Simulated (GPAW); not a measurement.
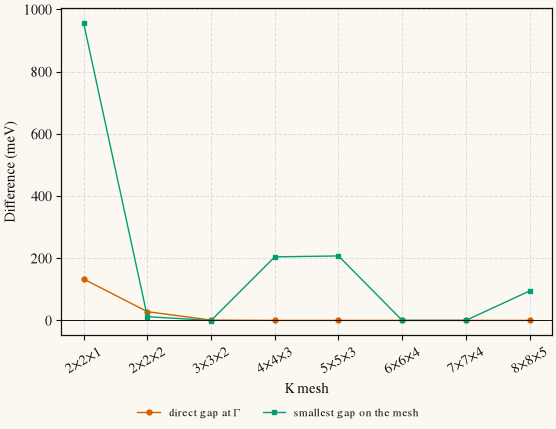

Gaps of BaHCl, space group P4/nmm, 6 atoms in the cell (a = 4.408 Å, c = 7.202 Å (tetragonal axes)) as the k mesh is raised, all else fixed. The plot shows differences from the last run, and for the smallest gap from the finest mesh that holds both band edges. Method: PBE, GPAW PAW data sets (gpaw-data 1.2.1), no spin polarisation, no spin-orbit coupling, 600 eV cutoff, Fermi-Dirac smearing of 0.05 eV (GPAW).

### How well are these gaps converged with the k mesh?

The direct gap at Γ starts +133 meV from the last run and stays within 10 meV of it from 3×3×2 on. The smallest gap needs the band edges (Z) on the mesh. The meshes that have them give 3.302 eV (2×2×2), 3.290 eV (3×3×2), 3.290 eV (6×6×4) and 3.290 eV (7×7×4), the last being the best value; the others give 4.246 eV (2×2×1), 3.495 eV (4×4×3), 3.498 eV (5×5×3) and 3.385 eV (8×8×5).

| k mesh | direct gap at Γ (eV) | smallest gap on the mesh (eV) |
| --- | --- | --- |
| 2×2×1 | 4.261 | 4.246 |
| 2×2×2 | 4.156 | 3.302 |
| 3×3×2 | 4.129 | 3.290 |
| 4×4×3 | 4.128 | 3.495 |
| 5×5×3 | 4.128 | 3.498 |
| 6×6×4 | 4.128 | 3.290 |
| 7×7×4 | 4.128 | 3.290 |
| 8×8×5 | 4.128 | 3.385 |

LDA, GGA and most meta-GGA functionals understate gaps.

Time and hardware: 8 timed runs behind this needed 11 s to 1.8 min of wall time each (median 32 s), on one thread of Arm Neoverse V2. The hosts were shared with other jobs, which can slow a run.
